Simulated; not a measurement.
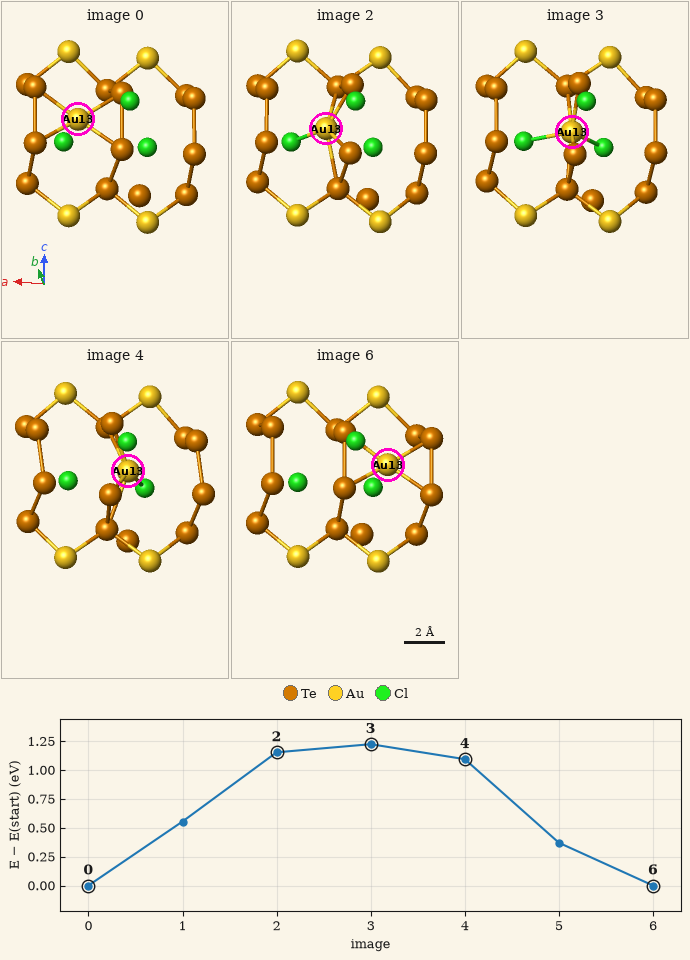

A nudged-elastic-band calculation for a defect cell of composition Te8Au3Cl4 with an Au vacancy (15 atoms in the cell). Images are numbered from 0 (start) to 6 (end). A ball-and-stick model of the atoms within 5.0 Å of the middle of the path, seen from a free direction. The moving atom is ringed, with any periodic copies. Bonds to atoms that aren't drawn are left out.

All numbers below come from an electronic-structure code, DFT, PAW plane waves, PBE.

Input file:
```yaml
crystal:
  lattice:
    - [8.120728, 0.0, 0.0]
    - [2.030182, -5.993077, 0.0]
    - [0.0, 0.0, -8.861088]
  atoms:
    - { symbol: Te, position: [0.30599522, 0.78074659, 0.9489512] }
    - { symbol: Te, position: [0.19577859, 0.22334708, 0.45170906] }
    - { symbol: Te, position: [0.19775603, 0.22219298, 0.05521088] }
    - { symbol: Te, position: [0.30404346, 0.78336531, 0.55148759] }
    - { symbol: Au, position: [0.03911211, 0.82879539, 0.75231859] }
    - { symbol: Cl, position: [0.42027818, 0.31865535, 0.75601129] }
    - { symbol: Cl, position: [0.07715604, 0.67772585, 0.25076897] }
    - { symbol: Te, position: [0.80047031, 0.77248321, 0.94727172] }
    - { symbol: Te, position: [0.69737897, 0.21802739, 0.4529127] }
    - { symbol: Te, position: [0.69392557, 0.22437773, 0.04940565] }
    - { symbol: Te, position: [0.80345791, 0.77829901, 0.54980727] }
    - { symbol: Au, position: [0.54621253, 0.82468826, 0.74915161] }
    - { symbol: Au, position: [0.95314117, 0.17234222, 0.247793] }
    - { symbol: Cl, position: [0.92217185, 0.32134626, 0.75018339] }
    - { symbol: Cl, position: [0.577929, 0.67619068, 0.24625564] }
kpoints:
  mp_grid: { grid: [2, 3, 2] }
magnetization:
  spin_polarized: false
scf:
  occupations: { method: cold, width: 0.15 }
hamiltonian:
  pseudopotentials: { kind: paw }
  xc: pbe
basis:
  ecutwfc: 420
neb:
  images: 5
  relax_end_points: true
  climbing: true
  f_tol: 0.1
  max_iterations: 40
  order_check: false
  final_atoms:
    - { symbol: Te, position: [0.30599522, 0.78074659, 0.9489512] }
    - { symbol: Te, position: [0.19577859, 0.22334708, 0.45170906] }
    - { symbol: Te, position: [0.19775603, 0.22219298, 0.05521088] }
    - { symbol: Te, position: [0.30404346, 0.78336531, 0.55148759] }
    - { symbol: Au, position: [0.03911211, 0.82879539, 0.75231859] }
    - { symbol: Cl, position: [0.42027818, 0.31865535, 0.75601129] }
    - { symbol: Cl, position: [0.07715604, 0.67772585, 0.25076897] }
    - { symbol: Te, position: [0.80047031, 0.77248321, 0.94727172] }
    - { symbol: Te, position: [0.69737897, 0.21802739, 0.4529127] }
    - { symbol: Te, position: [0.69392557, 0.22437773, 0.04940565] }
    - { symbol: Te, position: [0.80345791, 0.77829901, 0.54980727] }
    - { symbol: Au, position: [0.54621253, 0.82468826, 0.74915161] }
    - { symbol: Au, position: [0.45443285, 0.17222758, 0.25038337] }
    - { symbol: Cl, position: [0.92217185, 0.32134626, 0.75018339] }
    - { symbol: Cl, position: [0.577929, 0.67619068, 0.24625564] }
```

Run as
```bash
dft run input.yaml --threads 4 --pin off --max-ram 8192MiB --backend cpu --events-out ev --progress --plain --runs-dir out
```

### What happens along the path, and what is the barrier?

The two ends have the same energy, and the highest point, image 3, lies 1.22 eV above the start. It is a vacancy jump: a nearby atom moves into the empty site and leaves its own site empty. An Au atom travels furthest, 4.06 Å from end to end, along −a, on a path that bends up to 1.35 Å away from the straight line. At the highest image its nearest neighbour (Te) is 2.62 Å away, against 2.69 Å at the start, and the surrounding atoms stand up to 0.55 Å off the mean of their end positions. The band converged in 14 iterations. The largest component of the band force went from 170 to 0.049 eV/Å. The climbing image converged on the top of the path. Its curvatures weren't checked. The force threshold of 0.1 eV/Å is loose, so the barrier is approximate.

Limits of the set-up: the cell has an odd number of electrons but was run without spin polarisation; the k-point mesh may be coarse for a cell with partly filled bands; the periodic images lie only 6.3 Å apart, so the values are limited by the cell's size.

The run took of the order of 80 core-minutes on a shared host.
